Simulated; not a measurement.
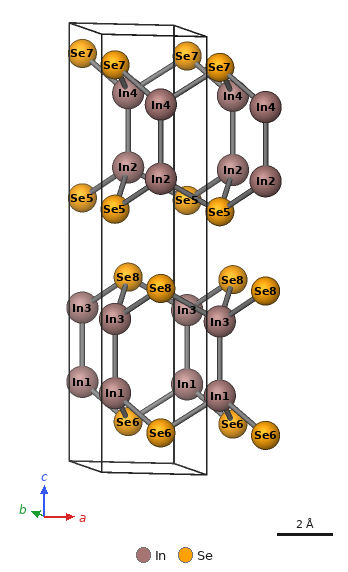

This is the input geometry for a relaxation of crystalline InSe (set up in P6_3/mmc). The picture is a ball-and-stick view of the cell of the calculation, repeated 2 × 2 × 1 with one cell outlined, seen slightly off an axis.

Case: volume × 0.91, shape and atoms relaxed.

Theory: DFT PBE+D3(BJ), scalar-relativistic, plane waves, PAW.

Input file:
```yaml
crystal:
  lattice:
    - [3.9213111364, 0.0, 0.0]
    - [-1.9606555682, 3.3959550603, 0.0]
    - [0.0, 0.0, 16.1252356226]
  atoms:
    - { symbol: In, position: [0.3333333333, 0.6666666667, 0.1653391801] }
    - { symbol: In, position: [0.6666666667, 0.3333333333, 0.6653391801] }
    - { symbol: In, position: [0.3333333333, 0.6666666667, 0.3346608199] }
    - { symbol: In, position: [0.6666666667, 0.3333333333, 0.8346608199] }
    - { symbol: Se, position: [0.3333333333, 0.6666666667, 0.5852046391] }
    - { symbol: Se, position: [0.6666666667, 0.3333333333, 0.0852046391] }
    - { symbol: Se, position: [0.3333333333, 0.6666666667, 0.9147953609] }
    - { symbol: Se, position: [0.6666666667, 0.3333333333, 0.4147953609] }
basis:
  ecutwfc: 420
kpoints:
  mp_grid: { grid: [12, 12, 2] }
hamiltonian:
  xc: pbe
  dispersion: d3bj
scf:
  occupations: { method: gaussian, width: 0.02 }
output:
  forces: true
  stress: true
  eigenvalues: true
  write_density: true
  write_potential: true
  elf: true
  volumetric_format: npy
relax:
  adjacent_minimum: "off"
  f_tol: 0.01
  max_steps: 30
  cell: { stress_tol: 0.1, fix: [volume] }
```

Command:
```bash
dft run input.yaml --threads 2 --pin off --max-ram 5120MiB --backend cpu --events-out ev --progress --plain --runs-dir out
```

What does the optimiser find from here?

Answer. The largest moves relative to the cell, 0.032 Å, are those of Se5, Se6, Se7 and Se8. Se6 goes along −c. By element the largest moves are Se 0.032 Å, In 0.004 Å. The drawn cell changes at constant volume: a = b 3.921 → 3.922 Å (0.0 %), c 16.125 → 16.119 Å (0.0 %). Among the contacts that change: In1–Se6 2.607 → 2.621 Å, In1–In3 2.730 → 2.738 Å. The space group stays P6_3/mmc (No. 194). The energy falls by 14.7 meV per cell of the calculation in 3 accepted moves (5 points after the start). Largest force component: 0.25 eV/Å at the start, 0.00024 eV/Å at the end. The pressure goes from 4.15 to 3.47 GPa. The line search rejected the trial step at point 1 of the run, counted from 0. The SCF was repeated once at an unchanged geometry on a basis and grid sized afresh for the cell, which shifted the energy by less than 0.05 meV per cell of the calculation at most.

History of the run:

| step | E − E(0), meV/atom | largest force component, eV/Å | pressure, GPa | note |
| --- | --- | --- | --- | --- |
| 0 | 0.00 | 0.2462 | 4.15 |  |
| 1 | 5.61 | 0.4228 | 2.42 | rejected |
| 2 | -1.80 | 0.0107 | 3.47 |  |
| 3 | -1.83 | 0.0155 | 3.48 |  |
| 4 | -1.84 | 0.0002 | 3.47 |  |
| 5 | -1.84 | 0.0002 | 3.47 | same geometry, new basis |

Timing: the PBE+D3(BJ) fixed-volume relaxation behind this (8 atoms in its input) took 3.2 min on 2 threads of Intel Xeon at 2.5 GHz (Skylake/Cascade Lake), with a peak memory of 0.82 GiB. The host was shared with other jobs. The program was a development build.
